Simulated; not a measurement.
**TiB2: band-structure calculation**

The run: band-structure calculation of TiB2 (P6/mmm, 3 atoms in the cell). Method and program: DFT, PBE, all-electron LAPW, scalar-relativistic, no spin polarisation.

The structure derives from an entry of the Crystallography Open Database. Its volume is 1.06 times that of the source entry. It belongs to a series of runs on one base structure; here: volume scaled by 1.06. Figures and captions count atoms from 1; the log counts them from 0 in places.

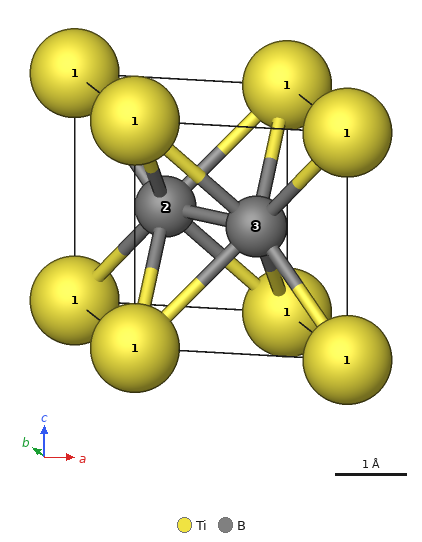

*The input geometry (ball-and-stick view of the cell of the calculation, seen slightly off an axis; atoms are numbered from 1 in the order of the input).*

## Input file
```yaml
crystal:
  lattice:
    - [3.088609328, 0.0, 0.0]
    - [-1.544304664, 2.6748141404, 0.0]
    - [0.0, 0.0, 3.2917180359]
  atoms:
    - { symbol: Ti, position: [0.0, 0.0, 0.0] }
    - { symbol: B, position: [0.3333333333, 0.6666666667, 0.5] }
    - { symbol: B, position: [0.6666666667, 0.3333333333, 0.5] }
kpoints:
  mp_grid: { grid: [15, 15, 13] }
  band_path:
    path:
      - [0.0, 0.0, 0.0]
      - [0.5, 0.0, 0.0]
      - [0.3333333333, 0.3333333333, 0.0]
      - [0.0, 0.0, 0.0]
      - [0.0, 0.0, 0.5]
      - [0.5, 0.0, 0.5]
      - [0.3333333333, 0.3333333333, 0.5]
      - [0.0, 0.0, 0.5]
      - [0.5, 0.0, 0.5]
    npoints: 5
scf:
  occupations: { method: fermi_dirac, width: 0.08 }
hamiltonian:
  xc: pbe
  pseudopotentials: { kind: all_electron, lapw: { basis_error: 0.001 } }
output:
  forces: true
  stress: true
  eigenvalues: true
```

Run on 1 thread of AMD EPYC (Zen 5), 176 GiB of memory available, shared host.

Launch command:
```bash
dft run input.yaml --threads 1 --pin off --max-ram 6144MiB --backend cpu --events-out ev --progress --plain --runs-dir out
```

## Output
```
LAPW: plane waves up to 8.844 Å⁻¹, error target 1.0e-3 eV per atom; small_component_spin mean_spin; B in spheres of 0.892 Å, 5 of its electrons in bands, Dirac shells []; Ti in spheres of 1.267 Å, 12 of its electrons in bands, Dirac shells [] (how accurate: hamiltonian.pseudopotentials.lapw.basis_error, Limitations)
Engine: dft, x86_64-unknown-linux-gnu
Pseudopotentials: kind: all_electron
Pseudopotential: Ti, LAPW, valence charge 12, lapw/all_electron/scalar/gaussian/Ti, Koelling and Harmon's equation, gaussian nucleus
Pseudopotential: B, LAPW, valence charge 5, lapw/all_electron/scalar/gaussian/B, Koelling and Harmon's equation, gaussian nucleus
Functional definition: PBE
  parameter kappa = 0.804
  parameter beta = 0.06672455060314922
  exchange = pbe_x(kappa = kappa, mu = beta*pi^2/3)
  correlation = pbe_c(beta = beta)
Crystal: 3 atoms, lattice volume = 27.194 Å³
Basis set: ecut = 298.0257670092255 eV, 327 PW (Γ), exchange–correlation at level 2
Bands: 15, of which v1, the nominal top of the filled ones, is band 11 counted from 1 (10 counted from 0)
Symmetry: 24 space group operations
Space group: P6/mmm (ITA 191), of the structure as read, at distance tolerance 3.0e-5 Å
k-points: 189 of 2925
Non-local potential: Ti, projectors of the file, none
Non-local potential: B, projectors of the file, none
Initial density: superposition of atomic densities (chi_scale 0.1, normalization cell, long waves kept (reshape's long-wave potential 0.00 eV rms))
Initial wavefunctions: plane waves of lowest kinetic energy (no species holds an atomic orbital)
Functional: x = pbe(κ = 0.804, μ = 0.2195149727645171), c = pbe(β = 0.06672455060314922)
iter 1 solved again at ethr=1.88e-2 eV; its pass at ethr=1.00e-1 eV (dr2=4.14e0 eV) is discarded
SCF iter   1: F=—  HF=-24590.517331 eV  |F-HF|=—  |Δ(HF+E_count)|=         —  Δρ=9.17e-2  dr2=4.14e0  ethr=1.88e-2  ⟨swp⟩=2.0  Hψ=20641  notcnv=0
preconditioner: auto → none  [metal: Δε(μ)=0.017 eV  Ē_g=9.347 eV  σ=0.080 eV  W_gap=0.05  n_scr=8 (ndim 8)  ℏωp=22.5 eV  f_vac=0.000  D(μ)=0.39/eV (n_scr^D=0)  sad-step TF]
iter 2 solved again at ethr=3.13e-4 eV; its pass at ethr=1.88e-2 eV (dr2=6.90e-2 eV) is discarded
SCF iter   2: F=—  HF=-24589.016314 eV  |F-HF|=—  |Δ(HF+E_count)|=    1.50e0  Δρ=1.80e-2  dr2=6.78e-2  ethr=3.13e-4  ⟨swp⟩=2.1  Hψ=15046  notcnv=0
SCF iter   3: F=—  HF=-24588.858386 eV  |F-HF|=—  |Δ(HF+E_count)|=   1.58e-1  Δρ=9.43e-3  dr2=2.09e-2  ethr=3.08e-4  ⟨swp⟩=3.0  Hψ=9200  notcnv=0
SCF iter   4: F=—  HF=-24588.851661 eV  |F-HF|=—  |Δ(HF+E_count)|=         —  Δρ=2.90e-3  dr2=2.11e-3  ethr=9.49e-5  ⟨swp⟩=3.0  Hψ=8134  notcnv=0
the basis was enlarged: its passes take 107.4 KiB over the memory plan, 1 of 1 planned eigensolver slots
SCF iter   5: F=—  HF=-24588.850809 eV  |F-HF|=—  |Δ(HF+E_count)|=   8.51e-4  Δρ=8.09e-4  dr2=2.57e-4  ethr=9.59e-6  ⟨swp⟩=3.0  Hψ=8157  notcnv=0
SCF iter   6: F=—  HF=-24588.850691 eV  |F-HF|=—  |Δ(HF+E_count)|=   1.19e-4  Δρ=9.78e-5  dr2=4.42e-6  ethr=1.17e-6  ⟨swp⟩=2.1  Hψ=7832  notcnv=0
SCF iter   7: F=—  HF=-24588.850690 eV  |F-HF|=—  |Δ(HF+E_count)|=   5.78e-7  Δρ=1.92e-5  dr2=1.47e-7  ethr=2.01e-8  ⟨swp⟩=2.1  Hψ=7824  notcnv=0
SCF iter   8: F=-24588.850690 eV  HF=-24588.850690 eV  |F-HF|=5.16e-8  |Δ(HF+E_count)|=   2.53e-8  Δρ=7.44e-6  dr2=2.57e-8  ethr=6.66e-10  ⟨swp⟩=2.1  Hψ=7821  notcnv=0
SCF 1 converged in 8 iterations: F = -24588.850690 eV  dr2 = 2.57e-8
NSCF: frozen V_eff on 41 k-points
SCF converged after 8 iterations
Free energy (F): -24588.850690 eV
Harris-Foulkes:  -24588.850690 eV  (|F-HF|=5.16e-8)
Internal energy: -24588.841916 eV  (E = F + TS)
E sigma→0 (E₀):  -24588.846303 eV
Entropy (-TS):   -0.008774 eV (-2.925 meV/atom)
Fermi energy:    14.690339 eV
--- Per-component energies (eV) ---
  E_band       = -736.289323
  E_kinetic    = 24799.796501
  E_xc         = -1371.312753
  E_electrostatic = -48017.325664  (all electrons and nuclei)
  E_smearing   = -0.008774  (= −TS)
  E_closure    = 0.000000  (closes the sum)
  E_atoms      = -24565.595174  (free atoms, spherical and without spin; not in F)
  Σ components = -24588.850690   (vs F -24588.850690, Δ=0.00e0)
  Basis errors (estimates in eV, not in F): energy 3.8e-4 per atom: plane waves 3.5e-4 (1.9e-4 summed), levels above the bands 5.4e-26, relativity 7.4e-9, radial functions 3.3e-5, core shells 1.1e-6; eigenvalues (radial functions only) 3.1e-6; not estimated: angular momenta, meshes, grids; target (lapw.basis_error) 1.0e-3; muffin-tin radii B 0.892 Å, Ti 1.267 Å
--- Forces (eV/Å), atoms counted from 1 ---
  atom   1  Ti    -0.00000000    -0.00000000     0.00000000
  atom   2  B      0.00000000    -0.00000000     0.00000000
  atom   3  B      0.00000000     0.00000000     0.00000000
  max |Σ_I F_I| component: 3.70e-17 eV/Å
--- Stress (GPa, compression-positive) ---
      -13.765321       0.000000       0.000000
        0.000000     -13.765321       0.000000
        0.000000       0.000000     -11.677954
  P = ⅓ Tr σ = -13.0695 GPa (-130.695 kbar)
--- Band table (eV; the first three rows and the last of 189) ---
  k-point 0: bands = ["-158.5475", "-158.5344", "-42.3923", "-18.7347", "-18.4601", "-18.4601", "1.4906", "12.1938", "12.1938", "12.3759", "12.6990", "16.4109", "16.4109", "18.0641", "18.0641"]
  k-point 1: bands = ["-158.5475", "-158.5344", "-42.3916", "-18.7438", "-18.4594", "-18.4594", "1.5636", "11.5601", "12.2528", "12.2528", "13.4261", "16.2276", "16.2276", "17.9378", "17.9378"]
  k-point 2: bands = ["-158.5475", "-158.5344", "-42.3899", "-18.7690", "-18.4574", "-18.4574", "1.7761", "10.5525", "12.4286", "12.4286", "14.1938", "15.8099", "15.8099", "17.5808", "17.5808"]
  k-point 188: bands = ["-158.5409", "-158.5409", "-42.3346", "-18.8070", "-18.6667", "-18.6667", "6.3434", "6.3434", "9.0832", "11.6277", "11.6277", "16.9720", "18.4248", "18.4248", "18.9220"]
```

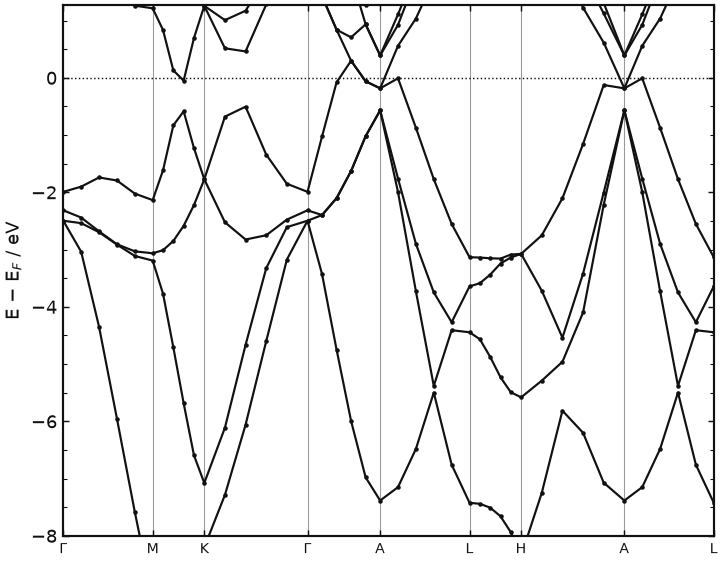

*Band structure along Γ–M–K–Γ–A–L–H–A–L, with energies from the Fermi level.*

Bands cross the Fermi level: a metal at this level of theory.

## Key numbers

```tsv
quantity	value
outcome	converged
space group (tolerance 0.01 Å)	P6/mmm (191)
electrons in bands	22
free energy	−24588.8507 eV
Fermi energy	14.690 eV
pressure	−13.07 GPa
electronic character	metal
largest force (length of the vector)	under 0.001 eV/Å
wall time	9.9 s
peak memory	0.5 GiB
```

## Remarks

The cell is under a tension of 13.1 GPa at this level, so it is not at its volume of zero pressure.
